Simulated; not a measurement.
**Single-point calculation, with input and output: MoS$_{2}$**

- system: MoS$_{2}$ (P6₃/mmc, 6 atoms in the cell)
- method: DFT PBE, scalar-relativistic, plane waves, PAW, spin-polarised

The structure derives from a Materials Project entry. Figures and captions count atoms from 1; the log counts them from 0 in places.

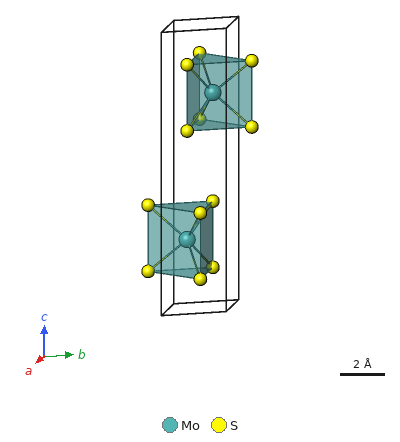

The input geometry (polyhedral view of the cell of the calculation, seen slightly off an axis; polyhedra are completed across the faces of the cell).

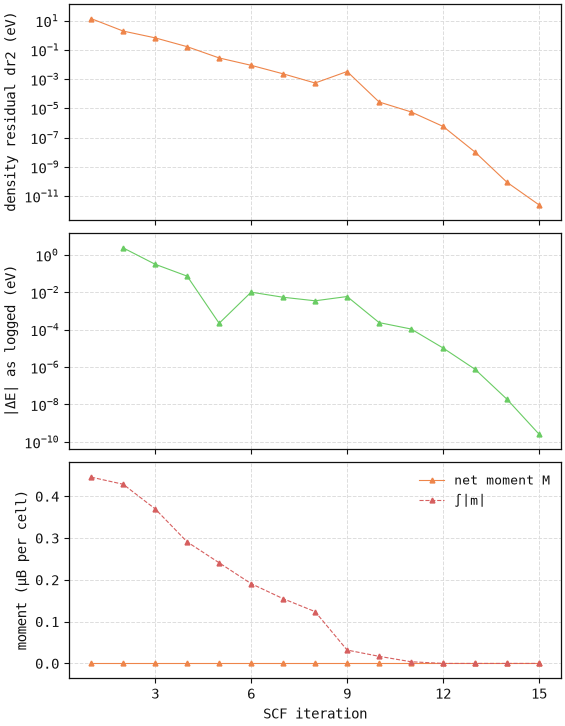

Convergence of the self-consistent field: density residual dr2, size of the energy change and magnetic moment against the SCF iteration. The residual comes down, with one marked jump up, by a factor of about 6, at step 9. The net moment stays at 0.0 μB per cell, and ∫|m| falls to zero.

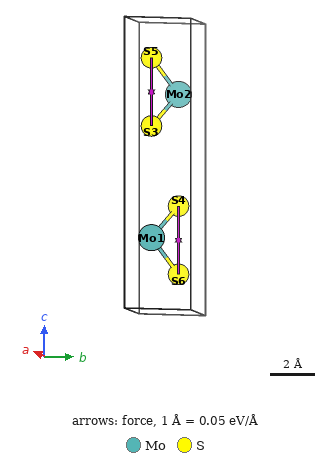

Forces on the atoms as pink arrows (ball-and-stick view of the cell of the calculation, seen at an oblique angle; atoms are numbered from 1 in the order of the input). The largest act on all 4 S atoms (0.09 eV/Å). The geometry is not a stationary point of this energy.

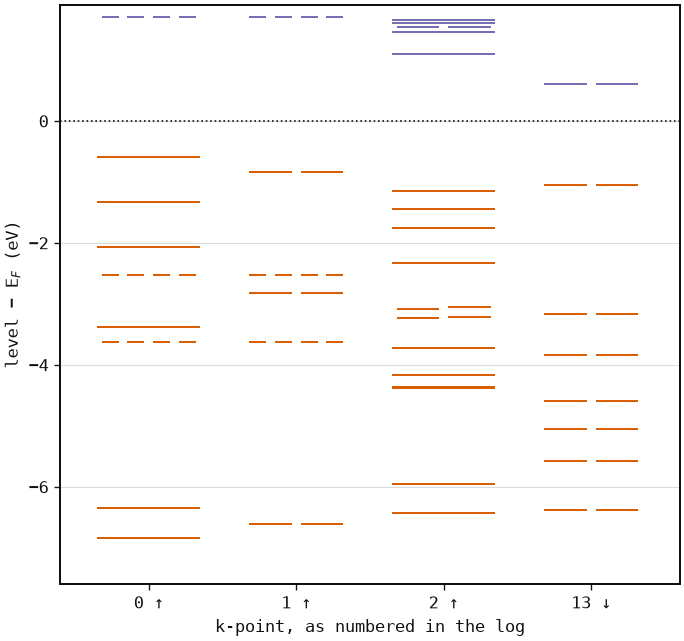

Kohn–Sham levels near the Fermi level (dotted) at the few k-points that the log prints; levels within 0.02 eV of each other stand side by side. Among these points the highest filled and lowest empty levels are 1.21 eV apart, which is the gap on the mesh.

These pictures come from the run below.

**Input file**
```yaml
crystal:
  lattice:
    - [3.1922379121, 0.0, 0.0]
    - [-1.5961189561, 2.7645591268, 0.0]
    - [0.0, 0.0, 13.378294]
  atoms:
    - { symbol: Mo, position: [0.66666667, 0.33333333, 0.25], spin: 1.0 }
    - { symbol: Mo, position: [0.33333333, 0.66666667, 0.75], spin: 1.0 }
    - { symbol: S, position: [0.66666667, 0.33333333, 0.633082] }
    - { symbol: S, position: [0.33333333, 0.66666667, 0.366918] }
    - { symbol: S, position: [0.66666667, 0.33333333, 0.866918] }
    - { symbol: S, position: [0.33333333, 0.66666667, 0.133082] }
basis:
  ecutwfc: 420
kpoints:
  mp_grid: { grid: [6, 6, 2] }
hamiltonian:
  xc: pbe
scf:
  occupations: { method: gaussian, width: 0.1 }
  lower_state_search: "off"
output:
  forces: true
  stress: true
  eigenvalues: true
  populations: true
magnetization:
  spin_polarized: true
```

Command:
```bash
dft run input.yaml --threads 1 --pin off --max-ram 2560MiB --backend cpu --events-out ev --progress --plain --runs-dir out
```

**What the program printed**
```
Engine: dft, x86_64-unknown-linux-gnu
Pseudopotentials: kind: paw
Pseudopotential: Mo, paw, valence charge 14, recommended cutoff 420 eV (normal), Mo.paw
Pseudopotential: S, paw, valence charge 6, recommended cutoff 420 eV (normal), S.paw
Functional definition: PBE
  parameter kappa = 0.804
  parameter beta = 0.06672455060314922
  exchange = pbe_x(kappa = kappa, mu = beta*pi^2/3)
  correlation = pbe_c(beta = beta)
Crystal: 6 atoms, lattice volume = 118.065 Å³
Basis set: ecut = 420 eV, 2325 PW (Γ), exchange–correlation on 48×48×180 points (8 copies of the dense FFT grid, shifted against one another)
Bands: 33, of which v1, the nominal top of the filled ones, is band 26 counted from 1 (25 counted from 0)
Symmetry: 24 space group operations
Space group: P63/mmc (ITA 194), of the structure as read, at distance tolerance 4.9e-5 Å
Magnetic group: BNS 194.263 (UNI 1493), of the structure as read, at distance tolerance 4.9e-5 Å
k-points: 14 of 72
Non-local potential: Mo, projectors of the file, l = 0: 3, l = 1: 2, l = 2: 2, l = 3: 1
Non-local potential: S, projectors of the file, l = 0: 2, l = 1: 2, l = 2: 2
PAW form: soft (Blöchl's): semilocal exchange-correlation on the pseudo side does not see the compensation charge
PAW one-centre angular grid: Mo, 590 points (default); XC on 64 Gauss nodes
PAW one-centre angular grid: S, 110 points (default); XC on 64 Gauss nodes
Initial density: superposition of atomic densities (chi_scale 0.1, normalization cell)
Starting moments: Σ|m| = 2 μB on 2 of 6 sites
Initial wavefunctions: pseudopotential atomic-orbital guess
Functional: x = pbe(κ = 0.804, μ = 0.2195149727645171), c = pbe(β = 0.06672455060314922)
SCF iter   1: F=—  HF=-13528.348096 eV  |F-HF|=—  |Δ(HF+E_count)|=         —  Δρ=6.41e-2 (↑6.41e-2 ↓3.08e-2)  dr2=1.37e1  dr2_m=7.44e-1  M=0.000 μB ∫|m|=0.446 μB  β_m=0.30  ethr=3.10e-3  ⟨swp⟩=6.6  Hψ=4106  notcnv=0
preconditioner: auto → Resta (q_TF=auto, 2.380 Å⁻¹)  ε∞=6.5  [insulator: Δε(μ)=0.769 eV  Ē_g=8.719 eV  σ=0.100 eV  W_gap=1.00  n_scr=28 (ndim 8)  ℏωp=20.5 eV  f_vac=0.037  D(μ)=0.00/eV (n_scr^D=0)  ε∞_Penn≈6.5]
spin=Collinear: Resta preconditioning applied to the charge; magnetization (m = ρ↑ − ρ↓) channel mixes plain (no charge-response kernel on spin).
SCF iter   2: F=—  HF=-13525.986595 eV  |F-HF|=—  |Δ(HF+E_count)|=    2.36e0  Δρ=3.25e-2 (↑3.25e-2 ↓1.92e-2)  dr2=1.93e0  dr2_m=3.68e-1  M=0.000 μB ∫|m|=0.429 μB  β_m=0.30  ethr=3.10e-3  ⟨swp⟩=2.9  Hψ=2063  notcnv=0  defer=38
SCF iter   3: F=—  HF=-13525.672817 eV  |F-HF|=—  |Δ(HF+E_count)|=   3.14e-1  Δρ=1.68e-2 (↑1.61e-2 ↓1.68e-2)  dr2=6.61e-1  dr2_m=1.90e-1  M=0.000 μB ∫|m|=0.370 μB  β_m=0.30  ethr=3.10e-3  ⟨swp⟩=2.3  Hψ=1452  notcnv=0  defer=40
SCF iter   4: F=—  HF=-13525.600039 eV  |F-HF|=—  |Δ(HF+E_count)|=   7.28e-2  Δρ=1.30e-2 (↑1.30e-2 ↓7.76e-3)  dr2=1.65e-1  dr2_m=1.04e-1  M=0.000 μB ∫|m|=0.291 μB  β_m=0.30  ethr=1.27e-3  ⟨swp⟩=2.2  Hψ=1541  notcnv=0  defer=40
SCF iter   5: F=—  HF=-13525.599821 eV  |F-HF|=—  |Δ(HF+E_count)|=   2.18e-4  Δρ=8.50e-3 (↑6.20e-3 ↓8.50e-3)  dr2=2.79e-2  dr2_m=5.58e-2  M=0.000 μB ∫|m|=0.241 μB  β_m=0.30  ethr=3.16e-4  ⟨swp⟩=2.2  Hψ=1482  notcnv=0  defer=40
SCF iter   6: F=—  HF=-13525.609905 eV  |F-HF|=—  |Δ(HF+E_count)|=   1.01e-2  Δρ=6.26e-3 (↑6.26e-3 ↓4.57e-3)  dr2=8.75e-3  dr2_m=3.12e-2  M=0.000 μB ∫|m|=0.191 μB  β_m=0.30  ethr=5.36e-5  ⟨swp⟩=2.1  Hψ=1344  notcnv=0  defer=40
SCF iter   7: F=—  HF=-13525.615307 eV  |F-HF|=—  |Δ(HF+E_count)|=   5.40e-3  Δρ=4.29e-3 (↑3.78e-3 ↓4.29e-3)  dr2=2.29e-3  dr2_m=1.74e-2  M=0.000 μB ∫|m|=0.155 μB  β_m=0.30  ethr=1.68e-5  ⟨swp⟩=2.2  Hψ=1294  notcnv=0  defer=40
Mixer restart at iter 7: flushing history
spin-set hold released at iteration 7 (site moments contracting): the magnetisation degrees of freedom join the quasi-Newton model from the next iteration; the mixer history was flushed
SCF iter   8: F=—  HF=-13525.618797 eV  |F-HF|=—  |Δ(HF+E_count)|=   3.49e-3  Δρ=3.05e-3 (↑3.02e-3 ↓3.05e-3)  dr2=5.39e-4  dr2_m=9.84e-3  M=0.000 μB ∫|m|=0.124 μB  β_m=0.65  ethr=4.40e-6  ⟨swp⟩=1.5  Hψ=1045  notcnv=0  defer=40
SCF iter   9: F=—  HF=-13525.624699 eV  |F-HF|=—  |Δ(HF+E_count)|=   5.90e-3  Δρ=9.67e-4 (↑1.25e-4 ↓9.67e-4)  dr2=3.30e-3  dr2_m=2.20e-4  M=0.000 μB ∫|m|=0.032 μB  β_m=0.56  ethr=1.04e-6  ⟨swp⟩=2.6  Hψ=1729  notcnv=0  defer=40
SCF iter  10: F=—  HF=-13525.624461 eV  |F-HF|=—  |Δ(HF+E_count)|=   2.38e-4  Δρ=2.21e-4 (↑2.21e-4 ↓2.02e-4)  dr2=2.71e-5  dr2_m=4.58e-5  M=0.000 μB ∫|m|=0.017 μB  β_m=0.78  ethr=1.04e-6  ⟨swp⟩=2.9  Hψ=1811  notcnv=0  defer=40
SCF iter  11: F=—  HF=-13525.624569 eV  |F-HF|=—  |Δ(HF+E_count)|=   1.08e-4  Δρ=4.97e-5 (↑4.34e-5 ↓4.97e-5)  dr2=5.68e-6  dr2_m=1.92e-6  M=0.000 μB ∫|m|=0.004 μB  β_m=0.89  ethr=5.21e-8  ⟨swp⟩=2.3  Hψ=1769  notcnv=0  defer=40
SCF iter  12: F=—  HF=-13525.624580 eV  |F-HF|=—  |Δ(HF+E_count)|=   1.04e-5  Δρ=8.33e-6 (↑8.33e-6 ↓7.44e-6)  dr2=5.78e-7  dr2_m=2.76e-8  M=0.000 μB ∫|m|=0.000 μB  β_m=0.94  ethr=1.09e-8  ⟨swp⟩=2.0  Hψ=1389  notcnv=0  defer=40
iter 13 did not close the SCF: its close was put off for a magnetic moment that had not settled (scf_convergence_deferred on its scf_iter line)
SCF iter  13: F=-13525.624580 eV  HF=-13525.624580 eV  |F-HF|=1.24e-8  |Δ(HF+E_count)|=   7.55e-7  Δρ=2.06e-6 (↑2.06e-6 ↓1.76e-6)  dr2=1.01e-8  dr2_m=2.91e-9  M=0.000 μB ∫|m|=0.000 μB  β_m=0.97  ethr=1.92e-10  ⟨swp⟩=8.8  Hψ=4127  notcnv=0
iter 14 did not close the SCF: its close was put off for a magnetic moment that had not settled (scf_convergence_deferred on its scf_iter line)
SCF iter  14: F=-13525.624580 eV  HF=-13525.624580 eV  |F-HF|=1.76e-10  |Δ(HF+E_count)|=   1.87e-8  Δρ=3.42e-7 (↑3.03e-7 ↓3.42e-7)  dr2=8.61e-11  dr2_m=8.85e-11  M=0.000 μB ∫|m|=0.000 μB  β_m=0.99  ethr=1.94e-11  ⟨swp⟩=1.7  Hψ=2579  notcnv=0
SCF iter  15: F=-13525.624580 eV  HF=-13525.624580 eV  |F-HF|=0.00e0  |Δ(HF+E_count)|=  2.56e-10  Δρ=4.79e-8 (↑4.79e-8 ↓4.43e-8)  dr2=2.47e-12  dr2_m=1.73e-12  M=0.000 μB ∫|m|=0.000 μB  ethr=1.00e-12  ⟨swp⟩=1.0  Hψ=2415  notcnv=0
WARN: the starting moments were not kept: the SCF closed with an absolute magnetisation of 1.9e-6 μB, where they sum to 2 μB in size (2 sites). That is at most 0.1 of that sum. Measured as dr2_m measures the in/out step, that magnetisation stands 2.2e-13 eV from none, at or under the dr2_threshold of 1.0e-7 eV: it is no larger than a step whose dr2_m would equal this threshold. The system may hold no moment; this SCF shows only that its start led to no more than that. To try another start: raise the starting moments (crystal.atoms[].spin, magnetization.per_species, magnetization.initial_magnetization, or on a non-collinear deck that types none of these the spinor_matrix: blocks that start its atoms; where the total moment is fixed, keep their sum and leave initial_magnetization as it is; typed ones take the place of any that the run laid by itself, positive ones on a crystal's lanthanoids without a Hubbard term where scf.initial_density.shell_occupations: [] is typed) or, if the notice of its spin-set hold's release reads "site moments contracting" or "site moments show no strong build", lengthen the hold (scf.mixing.spin_hold: { on: { confirm: 4 } }). Each may lead to a state that holds a moment. A second SCF, from the converged charge density, with the starting moments and any scf.initial_density.shell_occupations laid on it anew, would have followed, and was not run: the deck does not ask for one (magnetization.retry_lost_moments is false, the default). To let it run, set magnetization.retry_lost_moments: true and run the deck again, where that key's refused combinations let it; where memory then withholds it, that run's warning says so.
SCF 1 converged in 15 iterations: F = -13525.624580 eV  dr2 = 2.47e-12
  greatest PAW one-centre occupation: 0.998 electrons in one spin orbital (limit 2), on the Mo atom at site 1 (counted from 0), in its partial waves of l = 0
SCF converged after 15 iterations
Magnetization: 0.0000 μB (26.0000 up, 26.0000 down)
Absolute magnetization: 0.0000 μB (∫|ρ↑−ρ↓|, with the PAW one-centre terms)
Spin contamination: 0.0000 ħ² per cell (⟨S²⟩ above its minimum at these occupations)
Per-site moments (μB) at R_I (Å): [(1.369430850851149e-7, 0.9971415466811294), (1.3694308507731815e-7, 0.9971415466811292), (-2.501070699109765e-8, 0.9971415466811298), (-2.501070704742461e-8, 0.9971415466811294), (-2.5010707020590283e-8, 0.9971415466811292), (-2.5010707023429e-8, 0.9971415466811294)]
Free energy (F): -13525.624580 eV
Harris-Foulkes:  -13525.624580 eV  (|F-HF|=0.00e0)
Internal energy: -13525.624580 eV  (E = F + TS)
E sigma→0 (E₀):  -13525.624580 eV
Fermi energy:    9.766120 eV
--- Per-component energies (eV) ---
  E_band       = -388.316880
  E_kinetic    = 1309.083876
  E_local      = -4679.273949  (includes V_loc(G=0)·N_el)
  E_nonlocal   = 398.120973
  E_hartree    = 1849.348215
  E_xc         = -755.890954
  E_vxc        = -808.467647  (∫ρ·V_xc dr)
  E_paw        = -8802.891365  (= ΣΔE_a)
  E_vpaw       = -306.476716  (= ΣTr[D̂ρ^β])
  E_aug_tail   = 0.000086  (compensation charges beyond the density's cutoff)
  E_ewald      = -2844.121462
  E_smearing   = -0.000000  (= −TS)
  E_closure    = 0.000000  (closes the sum)
  Σ components = -13525.624580   (vs F -13525.624580, Δ=0.00e0)
--- Forces (eV/Å), atoms counted from 1 ---
  atom   1  Mo     0.00000000     0.00000000     0.00000000
  atom   2  Mo    -0.00000000    -0.00000000     0.00000000
  atom   3  S      0.00000000    -0.00000000     0.08824115
  atom   4  S     -0.00000000     0.00000000    -0.08824115
  atom   5  S     -0.00000000    -0.00000000    -0.08824115
  atom   6  S      0.00000000     0.00000000     0.08824115
  max |Σ_I F_I| component: 2.78e-17 eV/Å
--- Stress (GPa, compression-positive) ---
       -0.671126       0.000000       0.000000
       -0.000000      -0.671126       0.000000
        0.000000       0.000000      -0.252544
  P = ⅓ Tr σ = -0.5316 GPa (-5.316 kbar)
--- Band table (eV; the first three rows and the last of 28) ---
  k-point 0 ↑: bands = ["-52.1375", "-52.1375", "-26.2688", "-26.2688", "-26.0686", "-26.0686", "-26.0685", "-26.0685", "-5.3526", "-5.2620", "-4.0931", "-3.9373", "2.9215", "3.4164", "6.1417", "6.1417", "6.1454", "6.1454", "6.3814", "7.2309", "7.2309", "7.2438", "7.2438", "7.6979", "8.4311", "9.1706", "11.4693", "11.4693", "11.4785", "11.4785", "11.6909", "11.6909", "11.7446"]
  k-point 1 ↑: bands = ["-52.1375", "-52.1375", "-26.2688", "-26.2688", "-26.0686", "-26.0686", "-26.0686", "-26.0686", "-5.3097", "-5.3097", "-4.0132", "-4.0132", "3.1470", "3.1470", "6.1436", "6.1436", "6.1436", "6.1436", "6.9369", "6.9369", "7.2374", "7.2374", "7.2374", "7.2374", "8.9261", "8.9261", "11.4730", "11.4730", "11.4730", "11.4730", "11.7185", "11.7185", "11.7185"]
  k-point 2 ↑: bands = ["-52.1285", "-52.1285", "-26.2508", "-26.2508", "-26.1601", "-26.1601", "-26.0895", "-26.0895", "-4.9636", "-4.8761", "-3.9234", "-3.7869", "3.3382", "3.8124", "5.3845", "5.4100", "5.5975", "6.0494", "6.5373", "6.5477", "6.6881", "6.7059", "7.4283", "8.0071", "8.3145", "8.6150", "10.8721", "11.2227", "11.3023", "11.3027", "11.3755", "11.4269", "12.0320"]
  k-point 13 ↓: bands = ["-52.0971", "-52.0971", "-26.3389", "-26.3389", "-26.2976", "-26.2976", "-26.1876", "-26.1876", "-3.2111", "-3.2111", "-3.1228", "-3.1228", "3.3906", "3.3906", "4.1885", "4.1885", "4.7117", "4.7117", "5.1688", "5.1688", "5.9188", "5.9188", "6.5995", "6.5995", "8.7214", "8.7214", "10.3787", "10.3787", "11.7735", "11.7735", "12.2280", "12.2280", "13.5020"]
--- Löwdin populations: 6 sites ---
  site symbol       q [e]    m [muB]
     0     Mo     13.6608     0.0000
     1     Mo     13.6608     0.0000
     2      S      6.0701    -0.0000
     3      S      6.0701    -0.0000
     4      S      6.0701    -0.0000
     5      S      6.0701    -0.0000
  spilling = 0.007649 (of n_electrons = 52.000000)
```

**File populations.tsv**
```
# site	symbol	l	j	q_up	q_dn
# orbitals = lowdin
# n_electrons = 52.000000
# spilling = 0.007649
0	Mo	0_4S	-	0.983873	0.983873
0	Mo	0_5S	-	0.260154	0.260154
0	Mo	1_4P	-	2.997031	2.997031
0	Mo	2_4D	-	2.589362	2.589362
1	Mo	0_4S	-	0.983873	0.983873
1	Mo	0_5S	-	0.260154	0.260154
1	Mo	1_4P	-	2.997031	2.997031
1	Mo	2_4D	-	2.589362	2.589362
2	S	0_3S	-	0.886669	0.886669
2	S	1_3P	-	2.148406	2.148406
3	S	0_3S	-	0.886669	0.886669
3	S	1_3P	-	2.148406	2.148406
4	S	0_3S	-	0.886669	0.886669
4	S	1_3P	-	2.148406	2.148406
5	S	0_3S	-	0.886669	0.886669
5	S	1_3P	-	2.148406	2.148406
```

**Key numbers**

```json
{"quantity": "outcome", "value": "converged"}
{"quantity": "space group (tolerance 0.01 Å)", "value": "P6₃/mmc (194)"}
{"quantity": "electrons treated", "value": "52"}
{"quantity": "free energy", "value": "−13525.6246 eV"}
{"quantity": "Fermi energy", "value": "9.766 eV"}
{"quantity": "gap on the k-point mesh", "value": "1.21 eV"}
{"quantity": "net moment of the cell", "value": "0.00 μB"}
{"quantity": "integrated absolute moment", "value": "0.00 μB"}
{"quantity": "pressure", "value": "−0.53 GPa"}
{"quantity": "largest force (length of the vector)", "value": "0.088 eV/Å"}
{"quantity": "hardware", "value": "1 thread of Intel Xeon @ 2.50GHz (Skylake/Cascade Lake), 192 GiB of memory available, shared host"}
{"quantity": "wall time", "value": "11 s"}
{"quantity": "peak memory", "value": "0.48 GiB"}
```

**Notes**

The program warns: starting moments were lost or changed.
